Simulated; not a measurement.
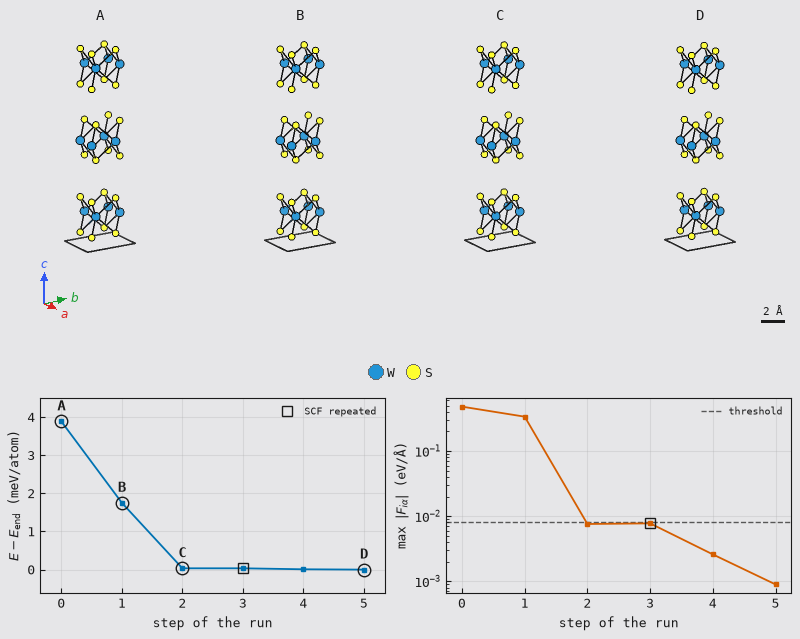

Frames of a relaxation of solid WS$_{2}$ (set up in P-6m2), marked on the history of the run. The picture is a ball-and-stick view of the 2 × 2 repeat of the cell, outlined in the plane, without the vacuum, seen slightly off an axis.

Case: strain along c alone, the other axes held, atoms relaxed: +1.5 %.

Computed with DFT r2SCAN, scalar-relativistic, plane waves, PAW.

The input:
```yaml
crystal:
  lattice:
    - [3.1814541812, 0.0, 0.0]
    - [-1.5907270906, 2.7552201419, 0.0]
    - [0.0, 0.0, 29.1266410095]
  atoms:
    - { symbol: W, position: [0.6666666667, 0.3333333333, 0.5] }
    - { symbol: W, position: [0.3333333333, 0.6666666667, 0.727766093] }
    - { symbol: W, position: [0.3333333333, 0.6666666667, 0.272233907] }
    - { symbol: S, position: [0.6666666667, 0.3333333333, 0.7820924] }
    - { symbol: S, position: [0.6666666667, 0.3333333333, 0.3266133334] }
    - { symbol: S, position: [0.3333333333, 0.6666666667, 0.5543463676] }
    - { symbol: S, position: [0.6666666667, 0.3333333333, 0.6733866666] }
    - { symbol: S, position: [0.6666666667, 0.3333333333, 0.2179076] }
    - { symbol: S, position: [0.3333333333, 0.6666666667, 0.4456536324] }
basis:
  ecutwfc: 500
kpoints:
  mp_grid: { grid: [12, 12, 1] }
hamiltonian:
  xc: r2scan
scf:
  occupations: { method: gaussian, width: 0.02 }
output:
  forces: true
  stress: true
  eigenvalues: true
relax:
  adjacent_minimum: "off"
  f_tol: 0.008
  max_steps: 40
```

Launched with:
```bash
dft run input.yaml --threads 2 --pin off --max-ram 5120MiB --backend cpu --events-out ev --progress --plain --runs-dir out
```

Question: Describe the path.

Answer: The largest moves relative to the structure's centre, 0.13 Å, are those of S4 and S8. S4 goes along the normal (−c). Largest moves by element: S 0.13 Å, W 0.10 Å. The cell doesn't change. Some distances before and after: W2–S7 2.425 → 2.410 Å, W1–S6 2.425 → 2.410 Å. The space group stays P-6m2 (No. 187). Over 4 accepted moves (5 points after the start) the energy falls by 3.9 meV per atom. Largest force component: 0.48 eV/Å at the start, 0.00089 eV/Å at the end. 1 step only repeated the SCF at the same geometry. From step 0 to 1: S atoms move most (0.07 Å), energy −2.1 meV per atom. From step 1 to 2: S atoms move most (0.04 Å), energy −1.7 meV per atom. From step 2 to 5: W and S atoms move most (0.05 Å), energy 0.0 meV per atom.

Limits of the set-up: without a dispersion correction the spacing of layers or molecules that only dispersion holds together is unreliable.

Time and hardware: the r2SCAN relaxation behind this (9 atoms in its input) took 1.8 min of wall time on 2 threads of Intel Xeon Platinum 8488C (Sapphire Rapids), with a peak memory of 1.1 GiB. The host was shared, so the time is rough. The program was a development build.
